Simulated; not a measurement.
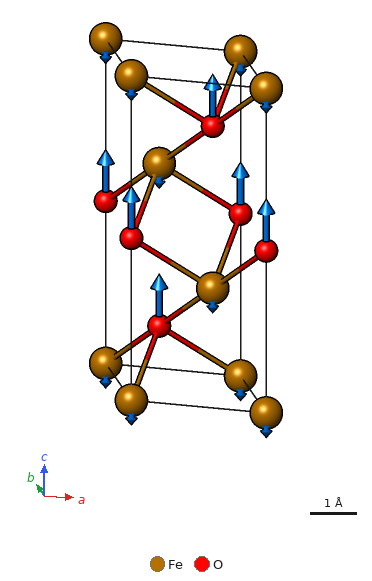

Lattice vibrations of solid FeO at 0.98 times its rest volume, space group R-3m (No. 166), at the zone centre. The optical levels lie at 261, 310 (×2) cm⁻¹. One mode is drawn. Displacements are drawn as blue arrows; their common scale and sign are arbitrary. A ball-and-stick model of the conventional cell (3 times the calculation's cell), seen slightly off an axis. Lengths and directions refer to the drawn axes.

Computed with an electronic-structure code, DFT PBE+U, scalar-relativistic, plane waves, PAW. Set-up: plane-wave cutoff 420 eV; k-point mesh 12 × 12 × 12; occupations gaussian; smearing width 0.02 eV; U Fe 5.3 eV; collinear spin.

Frequencies are those without the non-analytic (LO–TO) term.

### To which level does it belong?

The level at 261 cm⁻¹. This is the A₂u mode, the lowest optical level, infrared-active by symmetry. The O sublattice moves against the Fe sublattice, along c; the kinetic energy is shared as O 78 %, Fe 22 %. Its infrared intensity is 10 (D/Å)²/amu.

Time and hardware: the PBE+U phonon run behind this took 8 min of wall time on one thread of Arm Neoverse V2, with a peak memory of 1.5 GiB. The host was shared, so the time is rough. The program was a development build.
